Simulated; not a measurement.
System: CsPbCl$_{3}$.

```cif
data_structure
_symmetry_space_group_name_H-M 'P 1'
_symmetry_Int_Tables_number 1
_cell_length_a 5.6767
_cell_length_b 5.6767
_cell_length_c 5.6767
_cell_angle_alpha 89.998
_cell_angle_beta 89.998
_cell_angle_gamma 90.002
_cell_volume 182.93
loop_
_atom_site_label
_atom_site_type_symbol
_atom_site_fract_x
_atom_site_fract_y
_atom_site_fract_z
_atom_site_occupancy
Cs1 Cs 0.50000 0.50000 0.50000 1
Pb1 Pb 0.00000 0.00000 0.00000 1
Cl1 Cl 0.99995 0.00005 0.50000 1
Cl2 Cl 0.00005 0.50000 0.00005 1
Cl3 Cl 0.50000 0.99995 0.99995 1
```

Space group Pm-3m (the run itself found R32); a cell that goes back to a database of computed crystals (as listed there, or changed since), not necessarily the ambient phase; started from the database structure prototype, which need not be the ambient phase.

Level of theory: DFT, r2SCAN, plane waves, PAW.

What can the converged valence pseudo-density and electron localisation function tell about the bonding?

Pb–Cl (2.84 Å): the density is about 0.24 e/Å³ at the midpoint; the ELF peaks at about 0.85 in the valence shell of Cl, 0.8 Å from its nucleus, and drops to about 0.15 between the two atoms.
Cs–Cl (4.01 Å): the density is about 0.03 e/Å³ at the midpoint; the ELF is about 0 at the midpoint; an ionic contact with no shared pair.

Does the calculation make it a metal, or give it a gap?

It is gapped, with a Kohn–Sham gap of 2.5 eV at the computed k-points (the band edges may lie off the mesh, which would make the gap smaller).

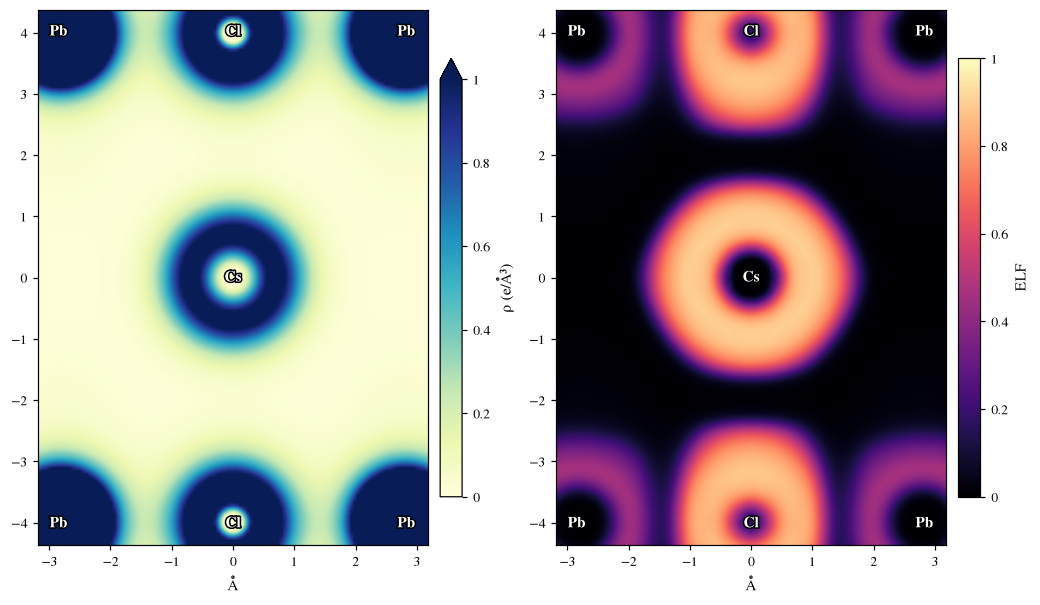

Computed valence pseudo-density and electron localisation function on the (101̄) plane of the conventional cell, in this order. 

In a PAW calculation such maps are meaningful between the atoms, not at the nuclei.

Run time: the r2SCAN single point behind this (5 atoms in its input) took 7.6 s of wall time on 4 threads of Arm Neoverse V2, with a peak memory of 0.77 GiB. Launch command: `dft run input.yaml --threads 4 --pin off --max-ram 5529MiB --backend cpu --events-out ev --progress --plain --runs-dir out`. The host was shared, and the program was a development build.
